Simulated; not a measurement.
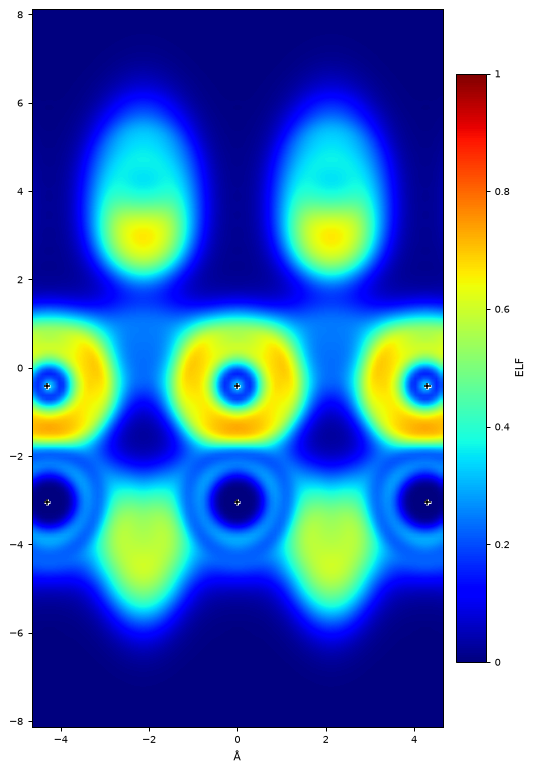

The electron localisation function on a plane through atoms (crosses mark nuclei in the plane).

The calculation used DFT PBEsol, scalar-relativistic, plane waves, PAW.

Candidates:
A. SnO₂, a = 4.77 Å, b = 4.77 Å, c = 3.21 Å, α = 90.00°, β = 90.00°, γ = 90.00°. Space group P4₂/mnm.
B. InAs (slab), a = 4.30 Å, b = 4.30 Å, c = 24.91 Å, α = 90.00°, β = 90.00°, γ = 120.00°. Relaxed with some atoms or directions held in place (force components of up to 0.6 eV/Å remain).
C. Al₆Ru, a = 7.45 Å, b = 6.54 Å, c = 8.94 Å, α = 90.00°, β = 90.00°, γ = 90.00°. Space group Cmcm; a cell that goes back to a database of computed crystals (as listed there, or changed since), not necessarily the ambient phase; computed without spin polarisation.

Question: Which candidate gave the map?

Answer: Candidate B: InAs on the (100) plane of the calculation cell, a cut from vacuum to vacuum, which holds In and As.

Time and hardware: 3 timed runs behind this (inputs of 6 to 14 atoms) took 16 to 42 s of wall time each, on 4 threads of various Arm Neoverse and Intel Xeon processors. The hosts were shared, and the program was a development build.
